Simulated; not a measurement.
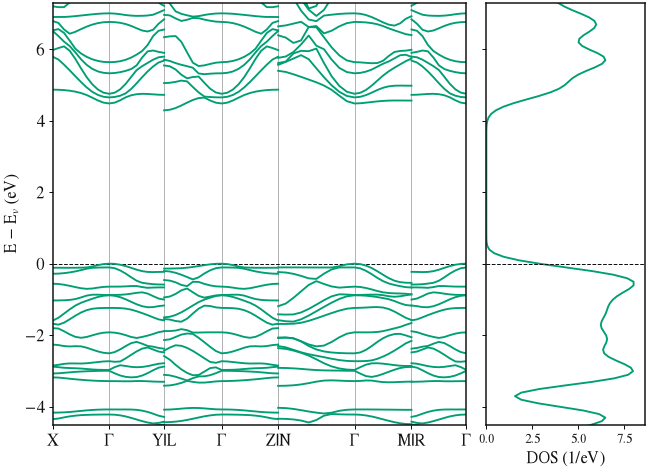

Band structure and density of states. Energies are counted from the top of the valence band. The DOS curve is built from the levels of the k mesh with Gaussians 0.55 eV wide, which also blur the band edges; ripples of that width can come from the mesh.

Calculation on Ta₂O₅, space group C2, 7 atoms in the primitive cell; a = 5.53 Å, b = 5.53 Å, c = 6.11 Å, α = 123.10°, β = 123.10°, γ = 73.95°.

Method: PBEsol, Ta d U = 8 eV, built-in PAW, no spin polarisation, no spin-orbit coupling, 6×6×6 k mesh, 420 eV cutoff.

**Read off the fundamental gap and say whether it is direct.**

An insulator. The gap along this path is 4.29 eV and indirect, from the valence-band top at Γ to the conduction-band bottom at L; the smallest direct gap is 4.43 eV, at L.

**What are the direct gaps at Γ and X?**

The direct gaps are 4.48 eV at Γ and 4.98 eV at X.

**How many bands meet at the valence-band top?**

The top valence level at Γ is a single band, not degenerate (spin aside). The next level lies only 0.10 eV lower.

Spin-orbit coupling is left out, which matters for Ta. The PAW data sets were made with another functional. The cell comes from a database of computed structures, and whether it is the stable form of this composition wasn't checked. In reduced coordinates of the cell that was run, X is (0, −0.5, 0.5), Y is (−0.5, 0, 0), L is (−0.5, −0.5, 0.5), Z is (0.5, 0, −0.5), N is (0.5, −0.5, 0), M is (0, 0, −0.5) and R is (0, −0.5, 0).

Timing: the PBEsol+U band structure behind this (7 atoms in its input) took 20 s of wall time on 4 threads of Arm Neoverse V1, with a peak memory of 0.79 GiB. Command: `dft run input.yaml --threads 4 --pin off --max-ram 11264MiB --backend cpu --events-out ev --progress --plain --runs-dir out`. The host was shared, so the time is rough. The program was a development build.
